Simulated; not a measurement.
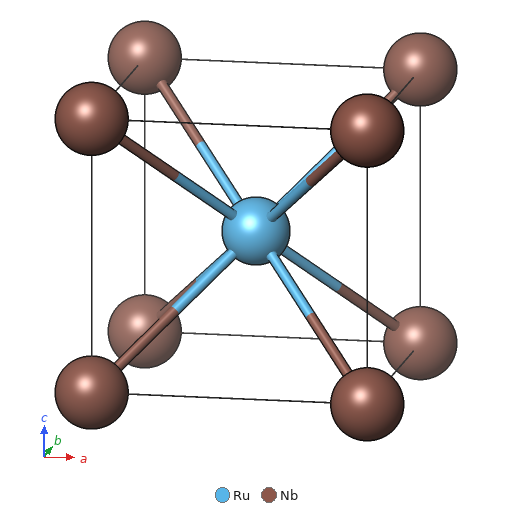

System: NbRu, space group Pm-3m (No. 221). The picture shows the conventional cell.

Structure:
```
CELL_PARAMETERS angstrom
3.18400 0.00000 0.00000
0.00000 3.18400 0.00000
0.00000 0.00000 3.18400
ATOMIC_POSITIONS crystal
Ru 0.50000 0.50000 0.50000
Nb 0.00000 0.00000 0.00000
```

Calculation: plane-wave DFT, no spin polarisation; energies at scaled volumes of the given cell, shape and fractions fixed, counted from the fit's minimum, third-order Birch-Murnaghan fit. Level: HSE06.

- k mesh: 6×6×6
- occupations: Fermi–Dirac
- smearing width: 0.05 eV
- potentials: built-in PAW
- wave cutoff: 420 eV
- density cutoff: 1680 eV

What does the calculation give for the energy and pressure against volume? The volume takes the values 15.17, 15.49, 15.82, 16.14, 16.46, 16.79, 17.11 Å³/atom.

A third-order Birch–Murnaghan fit gives V0 = 15.52 Å³/atom, B0 = 264 GPa and B′ = 4.4. The energy is 7 meV/atom at volume 15.17 Å³/atom and 113 meV/atom at 17.11 Å³/atom; the lowest computed point is at volume 15.49 Å³/atom (0 meV/atom). The pressure falls from 6.26 GPa at volume 15.17 Å³/atom to −20.83 GPa at 17.11 Å³/atom, and changes sign near 15.52 Å³/atom.

```csv
volume (Å³/atom),energy (meV/atom),pressure (GPa)
15.17,7,6.26
15.49,0,0.40
15.82,5,-4.85
16.14,19,-9.54
16.46,43,-13.73
16.79,74,-17.48
17.11,113,-20.83
```

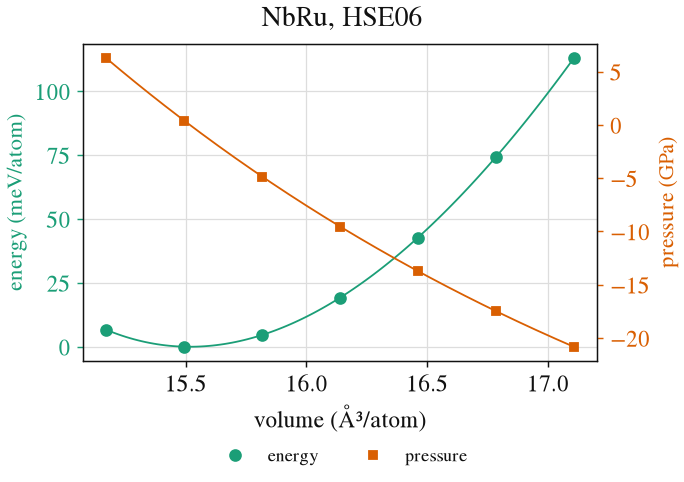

Run time: a run of the HSE06 equation of state behind this (2 atoms in its input) needed 3.9 min on 2 threads of AMD EPYC 7R13 (Zen 3). The host was shared, and the program was a development build.
